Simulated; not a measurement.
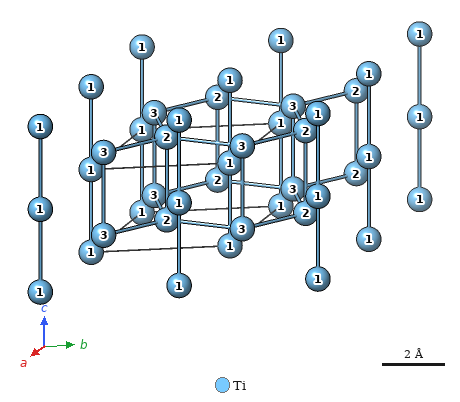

The starting point is solid Ti (set up in P6/mmm). Style: ball-and-stick. Shown: the cell of the calculation, repeated 2 × 2 × 2 with one cell outlined, from a free direction.

Computed with DFT PBE, scalar-relativistic, plane waves, PAW. (plane-wave cutoff 420 eV; occupations gaussian; smearing width 0.1 eV; no spin polarisation) The k-mesh is chosen for each cell (12×12×14, 12×12×18).

Now this is done to it. Every titanium atom is replaced by vanadium, which gives V. Cell and atoms are relaxed again (to zero pressure within 0.1 GPa, forces under 0.01 eV/Å).

**What is the effect?**

The volume per atom goes from 17.15 to 13.65 Å³. Both are metals. The volume changes by −20.4 %, with a = b 4.580 → 4.454 Å (−2.7 %), c 2.832 → 2.384 Å (−15.8 %). The space group stays P6/mmm (No. 191).

The changed structure in the same view:

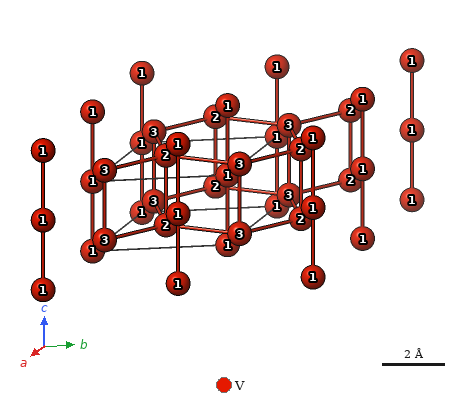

Of two of the runs behind this (PBE cell relaxation; inputs of 3 atoms), the shorter took 5.8 s of wall time and the longer 38 s, on 1 to 4 threads of Intel Xeon 6975P-C (Granite Rapids) or Intel Xeon Platinum 8375C (Ice Lake). The hosts were shared with other jobs. The program was a development build.
